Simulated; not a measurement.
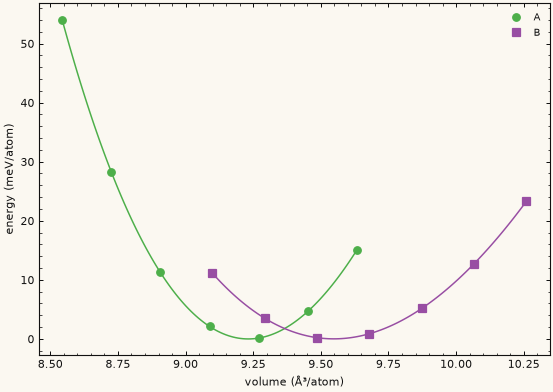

The figure compares two calculations of the energy against volume, each curve from its own zero. The first is for NbB₂, space group P6/mmm (No. 191).

The cell holds 3 atoms.

Calculation: plane-wave DFT, no spin polarisation; energies at scaled volumes of the given cell, shape and fractions fixed, counted from the fit's minimum, third-order Birch-Murnaghan fit. Level: r2SCAN.

- k mesh: 10×10×8
- occupations: Fermi–Dirac
- smearing width: 0.05 eV
- potentials: built-in PAW
- wave cutoff: 500 eV
- density cutoff: 2000 eV

In the second, Nb is replaced by Mg on all its sites, which gives MgB₂ in the same structure.

### Which of A and B is the second calculation, and what did the change do?

B. The equilibrium volume rises from 9.23 to 9.55 Å³/atom (+3.5 %) and the bulk modulus falls from 297 to 157 GPa (−47 %).

For both, limits of the calculation: shape and atomic fractions are frozen while scaling, which makes layered, chain and framework solids too stiff.

V0 and the bulk modulus come from third-order Birch–Murnaghan fits.

Cost: of two timed runs behind this (r2SCAN equation of state; inputs of 3 atoms), the shorter took 14 s of wall time and the longer 16 s, on 2 threads of Arm Neoverse V1. The hosts were shared, and the program was a development build.
